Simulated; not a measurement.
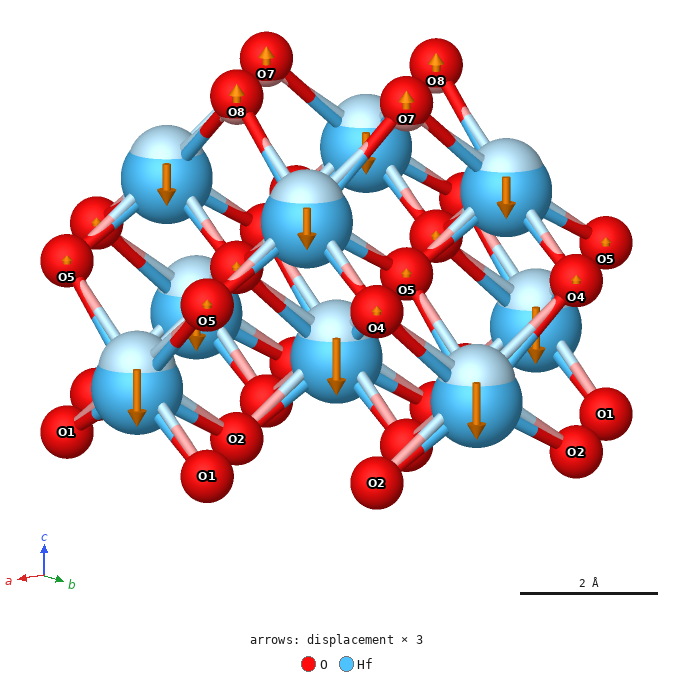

This is a relaxation of a slab of composition HfO$_{2}$ (cut from the Fm-3m phase). The starting structure is drawn faded, the final one solid; orange arrows show the displacements, magnified 3 times.

Style: ball-and-stick. Shown: the atoms within 4.2 Å of the atom that moves most (axes of the 2 × 2 repeat of the cell, outlined in the plane, without the vacuum), from a free direction.

Case: (1 0 0) slab, atoms relaxed. The slab is the (1 0 0) face of HfO2.

Theory: DFT r2SCAN, scalar-relativistic, plane waves, PAW. Set-up: plane-wave cutoff 500 eV; k-point mesh 8 × 8 × 1; occupations gaussian; smearing width 0.05 eV; no spin polarisation; dipole correction; atoms relaxed in a fixed cell; force threshold 0.02 eV/Å; at most 60 steps.

Q: Atoms of which element are displaced furthest, and by how much?

A: Hafnium: up to 0.29 Å, against 0.19 Å for oxygen.

Q: What did the optimiser do to the structure, and how much energy did it gain?

A: The atom that moves furthest relative to the structure's centre is a Hf atom (0.29 Å along the normal (−c)). By element the largest moves are Hf 0.29 Å, O 0.19 Å. The cell stays as it was. Among the contacts that change: Hf–O 2.190 → 2.396 Å, Hf–O 2.190 → 2.042 Å. Bond angles that change, for instance: Hf–O–Hf 109.5° → 96.6°, Hf–O–Hf 109.5° → 122.3°, Hf–O–Hf 109.5° → 121.1°. After 7 geometry steps the energy has fallen by 1.822 eV per cell of the calculation. The largest force component goes from 2.7 to 0.0093 eV/Å. Cost: 11 min on 2 threads of Arm Neoverse V2 (shared host), peak memory 1.8 GiB.
